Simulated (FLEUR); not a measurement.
# Energy of Ni along an even scaling of the cell

System: Ni (Im-3m, 1 atom in the cell).
Method: Kohn-Sham DFT of a periodic cell, LDA, all-electron, spin-polarised (FLEUR MaX-R8.1 (later development tree)).

The 5 runs differ only in the geometry, by an even scaling of the cell at fixed fractional positions. The structure derives from a Materials Project entry.

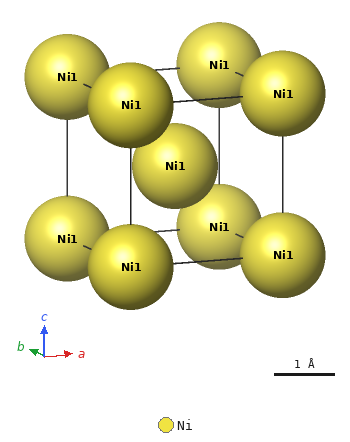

Figure 1. The structure of run 3 (spheres-only view of the cell 2 times as large as that of the calculation, set on its symmetry axes, seen slightly off an axis; atoms are numbered from 1 in the order of the input). An atom can appear more than once, as a periodic image.

### Input of run 3
```
<?xml version="1.0" encoding="UTF-8" standalone="no"?>
<fleurInput fleurInputVersion="0.39">
   <comment>
      Ni                                                                                                  
   </comment>
   <calculationSetup>
      <cutoffs Kmax="4.78" Gmax="14.8" GmaxXC="14.8" numbands="0"/>
      <scfLoop itmax="60" minDistance="0.00001" maxIterBroyd="15" imix="Anderson" alpha="0.05" precondParam="0.0" spinf="2.0" sdNocoIR="T"/>
      <coreElectrons ctail="T" frcor="F" kcrel="0" coretail_lmax="0"/>
      <xcFunctional name="vwn" relativisticCorrections="F"/>
      <magnetism jspins="2"/>
      <soc l_soc="F" theta="0.0" phi="0.0" spav="F"/>
      <expertModes spex="0" secvar="F"/>
      <geometryOptimization l_f="F" forcealpha="1.0" forcemix="BFGS" epsdisp="0.00001" epsforce="0.00001"/>
      <ldaU l_linMix="F" mixParam="0.05" spinf="1.0"/>
   </calculationSetup>
   <cell>
      <bzIntegration valenceElectrons="18.0" mode="hist" fermiSmearingEnergy="0.00183747">
         <kPointListSelection listName="default-1"/>
         <!-- k-points included here -->
         <xi:include xmlns:xi="http://www.w3.org/2001/XInclude" href="kpts.xml"> </xi:include>
      </bzIntegration>
      <!-- symmetry operations included here -->
      <xi:include xmlns:xi="http://www.w3.org/2001/XInclude" href="sym.xml"> </xi:include>
      <bulkLattice scale="1.0000000000">
         <bravaisMatrix>
            <row-1>   -2.6148432726721675     2.6148432726721675     2.6148432726721675</row-1>
            <row-2>    2.6148432726721675    -2.6148432726721675     2.6148432726721675</row-2>
            <row-3>    2.6148432726721675     2.6148432726721675    -2.6148432726721675</row-3>
         </bravaisMatrix>
      </bulkLattice>
   </cell>
   <atomSpecies>
      <species name="Nickel (Ni1.000" element="Ni" atomicNumber="28">
         <mtSphere radius="2.05" gridPoints="695" logIncrement="0.018"/>
         <atomicCutoffs lmax="8" lnonsphr="8"/>
         <electronConfig flipSpins="F">
            <coreConfig>(1s1/2) (2s1/2) (2p1/2) (2p3/2)</coreConfig>
            <valenceConfig>(3s1/2) (3p1/2) (3p3/2) (4s1/2) (3d3/2) (3d5/2)</valenceConfig>
            <stateOccupation state="(3d3/2)" spinUp="1.6" spinDown="1.6"/>
            <stateOccupation state="(3d5/2)" spinUp="2.9" spinDown="1.9"/>
         </electronConfig>
         <energyParameters s="4" p="4" d="3" f="4"/>
         <lo type="SCLO" l="0" n="3" eDeriv="0"/>
         <lo type="SCLO" l="1" n="3" eDeriv="0"/>
         <lo type="SCLO" l="1" n="3" eDeriv="1"/>
         <lo type="SCLO" l="2" n="3" eDeriv="2"/>
         <lo type="SCLO" l="3" n="4" eDeriv="2"/>
      </species>
   </atomSpecies>
   <atomGroups>
      <atomGroup species="Nickel (Ni1.000">
         <relPos label="                   1">.0000000000 .0000000000 .0000000000</relPos>
         <force calculate="T" relaxXYZ="TTT"/>
      </atomGroup>
   </atomGroups>
   <output dos="F" band="F" slice="F">
      <checks vchk="F" cdinf="F"/>
      <bandDOS minEnergy="-.5*Htr" maxEnergy="0.5*Htr" sigma="0.015" storeEVData="T"/>
      <vacuumDOS vacdos="F" integ="F" star="F" nstars="0" locx1="0.0" locy1="0.0" locx2="0.0" locy2="0.0" nstm="0" tworkf="0.0"/>
      <unfoldingBand unfoldBand="F" supercellX="1" supercellY="1" supercellZ="1"/>
      <plotting iplot="0" polar="F">
         <plot TwoD="T" vec1="  1.0  0.0  0.0" vec2="  0.0  1.0  0.0" vec3="  0.0  0.0  1.0" zero="  0.0  0.0  0.0" file="plot"/>
      </plotting>
      <chargeDensitySlicing numkpt="0" minEigenval="0.0" maxEigenval="0.0" nnne="0" pallst="F"/>
      <specialOutput eonly="F"/>
      <moessbauerParams electricFieldGradient="T" isomerShift="T" coreHyperfine="T" valenceHyperfine="T"/>
      <magneticCircularDichroism mcd="F" energyLo="-10.0" energyUp="0.0"/>
   </output>
  <!-- We include the file relax.xml here to enable relaxations (see documentation) -->
  <xi:include xmlns:xi="http://www.w3.org/2001/XInclude" href="relax.xml"> <xi:fallback/> </xi:include>
</fleurInput>
```

Command:
```bash
inpgen -f crystal.txt -profile fastHighL; fleur_MPI
```

Lattice vectors (Å) and fractional positions of run 3:
```
  -1.383715    1.383715    1.383715
   1.383715   -1.383715    1.383715
   1.383715    1.383715   -1.383715
Ni  0.000000  0.000000  0.000000
```

Run 4 has the same physical settings and fractional positions; its lattice vectors (Å) are:
```
  -1.401924    1.401924    1.401924
   1.401924   -1.401924    1.401924
   1.401924    1.401924   -1.401924
```

### Results, with one run withheld

```tsv
run	volume per atom (Å³)	free energy per atom, from the lowest run given (meV)
1	9.962	0.00
2	10.174	0.70
3	10.597	18.01
4	11.021	?
5	11.233	79.92
```

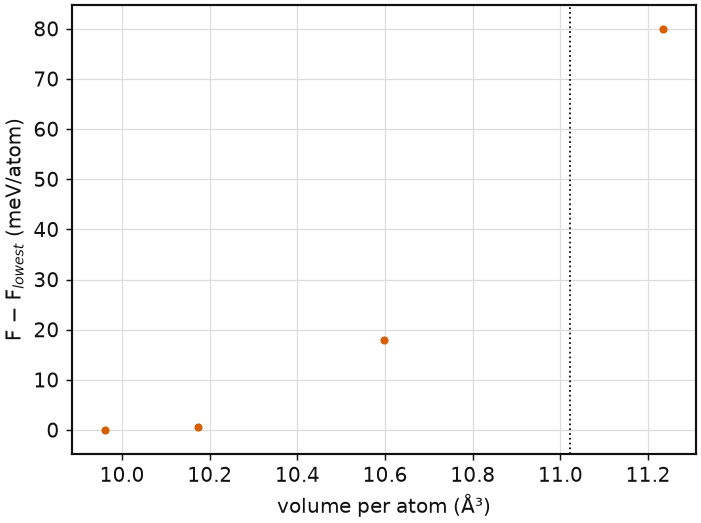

Figure 2. Free energy per atom of the runs given; the dotted line marks run 4.

What should run 4 give?

A quadratic polynomial in V^(−2/3) (the Birch–Murnaghan form), fitted to the 4 runs given, misses them by at most 0.27 meV per atom. With x = V^(−2/3) − 0.20890 Å⁻², it reads F = 10.821 − 3957.2 x + 3.4572e+05 x² (meV per atom). At run 4 it gives 55.26 meV per atom, and the run itself gives 55.17. The fit has its minimum at 10.057 Å³ per atom, where V d²F/dV² gives 226 GPa: the bulk modulus at this level, since symmetry fixes the shape and the positions.

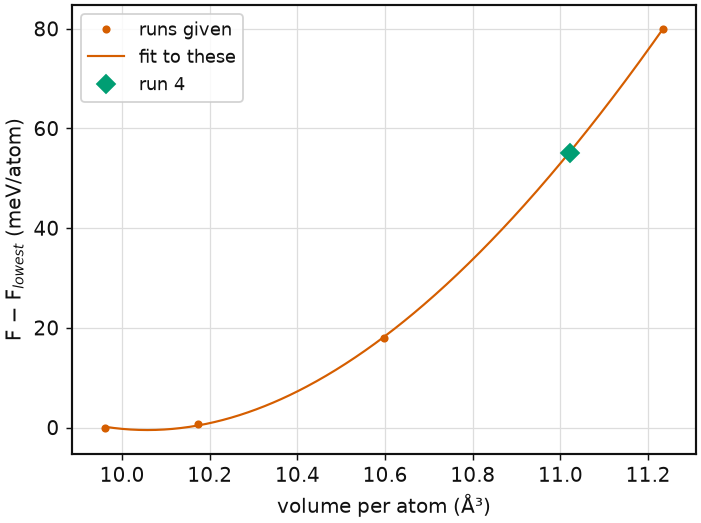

Figure 3. The fit and the withheld run.

### Output (run 4)
```
Welcome to FLEUR        (www.flapw.de)
      MaX-Release 8.1          (www.max-centre.eu)

 ========== k-point set info ==========
 Selected k-point list: default-1
 k-point list type: mesh
 13 x 13 x 13
 Number of k points: 84

 ------------Calculation Setup---------------------------
 Number of MPI-tasks      :            1
 Number of PE/node        :            1
 Number of OMP-threads    :            1
 Most efficient MPI parallelization for:
           1           2           3           4           6           7          12          14          21          28          42          84
 Additional eigenvalue parallelization possible
 Number of basis functions:          179
 Approximate size of matrices (H+S) per k-point:         0.000 GB
 --------------------------------------------------------

 Iteration:     1   Distance:      11.48883956 me/bohr^3

 Iteration:     2   Distance:      10.88218628 me/bohr^3

 Iteration:     3   Distance:       6.95083007 me/bohr^3

 Iteration:     4   Distance:       1.67516154 me/bohr^3

 Iteration:     5   Distance:       1.48425510 me/bohr^3

 Iteration:     6   Distance:       0.66976898 me/bohr^3

 Iteration:     7   Distance:       1.09073316 me/bohr^3

 Iteration:     8   Distance:       0.92420141 me/bohr^3

 Iteration:     9   Distance:       0.32759117 me/bohr^3

 Iteration:    10   Distance:       0.17046494 me/bohr^3

 Iteration:    11   Distance:       0.09147154 me/bohr^3

 Iteration:    12   Distance:       0.02287587 me/bohr^3

 Iteration:    13   Distance:       0.00913274 me/bohr^3

 Iteration:    14   Distance:       0.00836437 me/bohr^3

 Iteration:    15   Distance:       0.00174235 me/bohr^3

 Iteration:    16   Distance:       0.00169918 me/bohr^3

 Iteration:    17   Distance:       0.00119123 me/bohr^3

 Iteration:    18   Distance:       0.00035638 me/bohr^3

 Iteration:    19   Distance:       0.00009132 me/bohr^3

 Iteration:    20   Distance:       0.00001175 me/bohr^3

 Iteration:    21   Distance:       0.00000838 me/bohr^3

 ********************************************************************
 Run finished successfully
 Stop message:
   all done
 ********************************************************************
```

Timing: 5 timed runs behind this (LDA equation of state) took 31 to 59 s of wall time each (median 32 s), on one thread of Intel Xeon Platinum 8375C (Ice Lake). The hosts were shared with other jobs.
